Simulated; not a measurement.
## Electronic structure of Cu6CO (slab) in real space

Input file:

```
crystal:
  lattice:
    - [2.5196845176, 0.0, 0.0]
    - [0.0, 3.5633720176, 0.0]
    - [0.0, 0.0, 26.4492112939]
  atoms:
    - { symbol: Cu, position: [0.5, 0.5, 0.3213706415] }
    - { symbol: Cu, position: [0.0, 0.0, 0.3690031491] }
    - { symbol: Cu, position: [0.5, 0.5, 0.4166356567] }
    - { symbol: Cu, position: [0.0, 0.0, 0.4636961927] }
    - { symbol: Cu, position: [0.5, 0.5, 0.5134239391] }
    - { symbol: Cu, position: [0.0, 0.0, 0.5559751814] }
    - { symbol: C, position: [0.0, 0.0, 0.6368849665] }
    - { symbol: O, position: [0.0, 0.0, 0.6803645238] }
basis:
  ecutwfc: 420
kpoints:
  mp_grid: { grid: [11, 8, 1] }
hamiltonian:
  xc: pbesol
scf:
  occupations: { method: gaussian, width: 0.1 }
output:
  forces: true
  eigenvalues: true
  write_density: true
  write_potential: true
  elf: true
  volumetric_format: npy
relax:
  adjacent_minimum: "off"
  f_tol: 0.03
  max_steps: 70
  constraints: [{ sites: [0, 1, 2] }]
efield:
  axis: 3
  dipole_correction: true
  ramp_width: 0.04
```

Run with:

```sh
dft run input.yaml --threads 2 --pin off --max-ram 5120MiB --backend cpu --events-out ev --progress --plain --runs-dir out
```

The fields are those of the run's last geometry, not of the input's.

Relaxed with some atoms held in place (force components of up to 0.5 eV/Å remain on those); computed without spin polarisation.

These are results of an electronic-structure code, DFT PBEsol, scalar-relativistic, plane waves, PAW, not measurements.

Core electrons are frozen (PAW), and the valence fields are smoothed inside the atomic spheres.

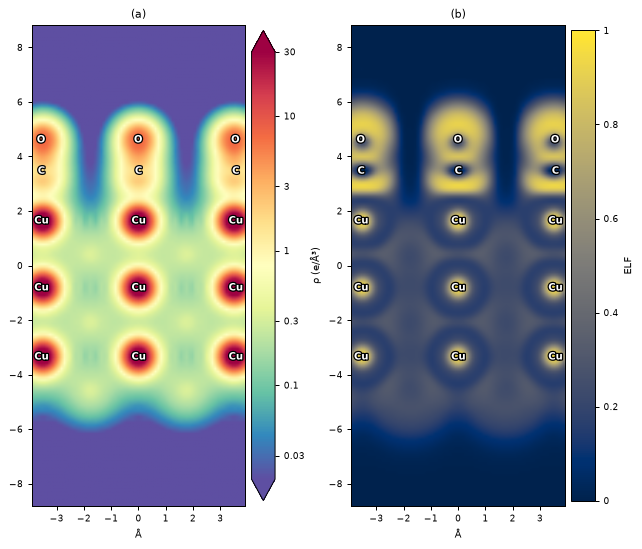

Figure 1. (a) valence electron density; (b) electron localisation function on the (100) plane of the calculation cell, a cut from vacuum to vacuum.

What does the map show?

Answer.
- Atoms in the plane: Cu, C and O.
- C–O (1.15 Å): ρ at the midpoint is about 4 e/Å³; the ELF peaks at about 0.85 between the atoms.
- Cu–C (1.83 Å): the density is about 0.97 e/Å³ at the midpoint; the ELF peaks at about 0.95 in the valence shell of C, 0.5 Å from its nucleus, and is about 0.30 at the midpoint.
- The density dies away to nearly zero in the vacuum.
- The ELF also peaks beside O, away from the bonds: lone-pair regions.
- The features right at Cu lie inside the PAW spheres, where the map follows smoothed inner orbitals and isn't to be read closely.

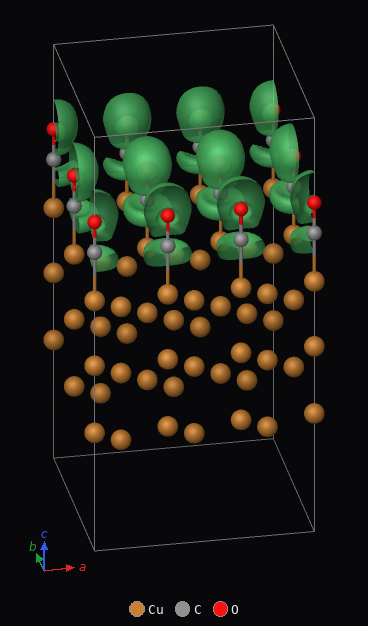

Figure 2. Isosurface of the electron localisation function at 0.7 (green), seen at an oblique angle. Core shells and regions of very low density are left out. Sticks mark near contacts.

What do the ELF domains correspond to?

Answer. The ELF exceeds this value in one lobe of the valence shell of C pointing towards Cu (polar bonds) and one region on O in which the atom's valence shell and bonds are merged, counted in one cell of 8 atoms. Counts are for one cell; the picture repeats the cell along the surface.

Does the calculation make it a metal, or give it a gap?

Answer. It has no gap at the Fermi level in this calculation.

Timing: the PBEsol relaxation behind this (8 atoms in its input) took 4 min of wall time on 2 threads of Intel Xeon Platinum 8259CL (Skylake/Cascade Lake), with a peak memory of 0.82 GiB. The host was shared with other jobs. The program was a development build.
